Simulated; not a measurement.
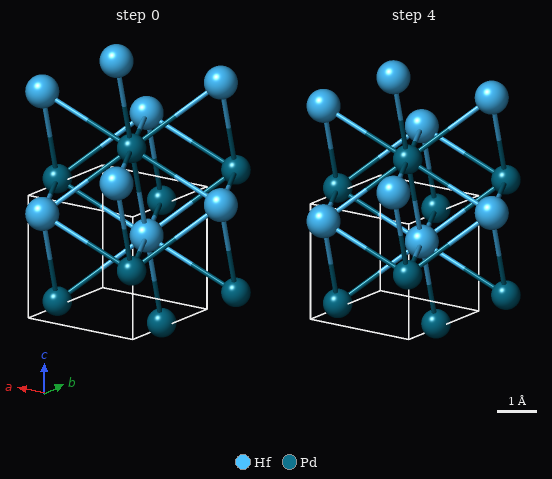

The structure of solid HfPd (set up in Pm-3m) (coarse preliminary run) before (left) and after (right) a relaxation, at one scale.

Style: ball-and-stick. Shown: the cell of the calculation, repeated 2 × 2 × 2 with one cell outlined, from a free direction.

Case: as before, with the keys of group occ set back to the reference's.

All numbers below come from DFT RPBE+D3(BJ), scalar-relativistic, plane waves, PAW. (plane-wave cutoff 420 eV; k-point mesh 2 × 2 × 2; occupations gaussian; smearing width 0.1 eV; collinear spin; cell relaxed at fixed shape; force threshold 0.02 eV/Å; at most 10 steps)

**What changed between the two?**

The energy falls by 342 meV per atom in 3 accepted moves (4 points after the start). All forces vanish by symmetry, so only the cell relaxes. The pressure goes from −31.35 to 0.02 GPa. At 1 point the geometry stayed and the basis and grid were re-selected for the new cell (energy shift of 1.9 meV per atom at most each time). No atom moves by more than 0.005 Å relative to the cell. Cell: a = b = c 3.306 → 3.113 Å (−5.8 %). Volume −16.5 %. Some distances before and after: Hf–Hf 3.306 → 3.113 Å, Hf–Pd 2.863 → 2.696 Å. The space group stays Pm-3m (No. 221). The run took about 9 core-seconds on a shared host.

Limits of the set-up: the k-point mesh is coarse for a cell with partly filled bands.
